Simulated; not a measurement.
**Al: density, localisation and related maps**

```yaml
crystal:
  lattice:
    - [1.38747, 2.40316, 0.00000]
    - [0.00000, 0.00000, -9.10658]
    - [-2.77493, 0.00000, 0.00000]
  atoms:
    - { symbol: Al, position: [0.81649, 0.00000, 0.96122] }
    - { symbol: Al, position: [0.66667, 0.75000, 0.33333] }
    - { symbol: Al, position: [0.18351, 0.50000, 0.03878] }
    - { symbol: Al, position: [0.33333, 0.25000, 0.66667] }
```

Space group P2₁; a cell that goes back to a database of computed crystals (as listed there, or changed since), not necessarily the ambient phase; not relaxed (largest force 0.5 eV/Å); computed pressure about 2 GPa in this cell; PAW files of the earlier set (soft_1).

The calculation used an electronic-structure code, DFT LDA+D3(BJ), scalar-relativistic, plane waves, PAW.

The density is the valence pseudo-density of a PAW calculation; it isn't the true density close to the nuclei.

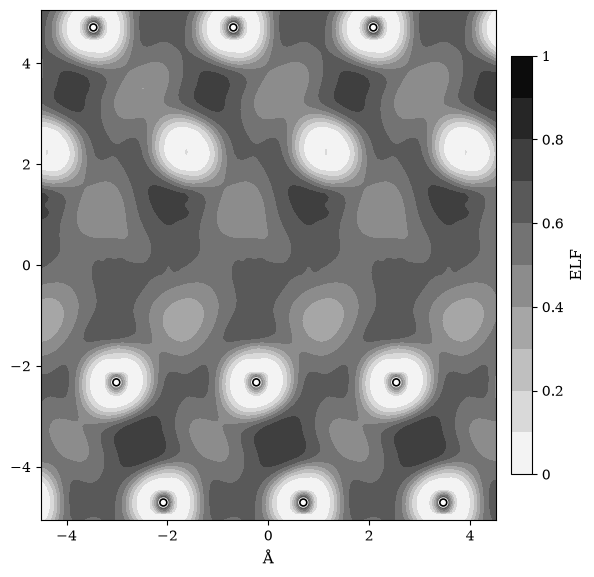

Figure 1. Electron localisation function on the (011) plane of the conventional cell. Circles mark the nuclei in the plane (Al).

> Read the bonding off the picture.

- The plane passes through Al nuclei.
- Atoms just off the plane (Al, 0.3 Å away) can leave unmarked features too.
- Al–Al (2.56 Å): the ELF peaks at about 0.80 between the atoms.
- Al–Al (2.77 Å): the ELF peaks at about 0.65 between the atoms.

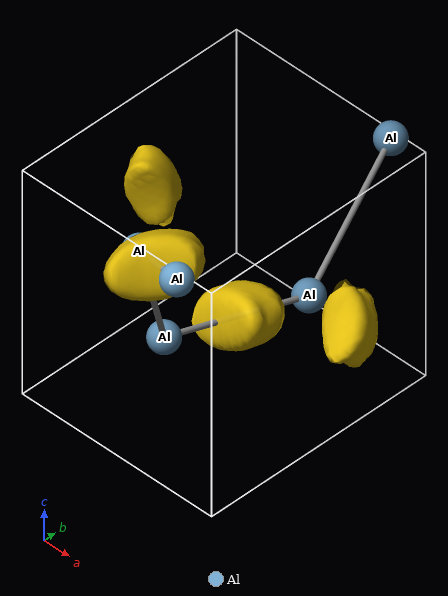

Figure 2. Isosurface of the electron localisation function at 0.7 (yellow), seen slightly off an axis. Core shells and regions of very low density are left out. Sticks mark near contacts.

> Where are the electrons localised?

The ELF exceeds this value in four regions between bonded Al–Al atoms, counted in one cell of 4 atoms. Any copies at cell faces, edges or corners count once. Profiles from the grid: Al–Al (2.62 Å): the ELF peaks at about 0.75 between the atoms.

> Metal or insulator at this level of theory?

It is gapless in this calculation (a metal or semimetal).

Run time: the LDA+D3(BJ) single point behind this (4 atoms in its input) took 70 s (wall time) on 2 threads of Arm Neoverse N1, with a peak memory of 1.1 GiB. The command was `dft run input.yaml --threads 2 --pin off --max-ram 4096MiB --backend cpu --events-out ev --progress --plain --runs-dir out`. The host was shared with other jobs. The program was a development build.
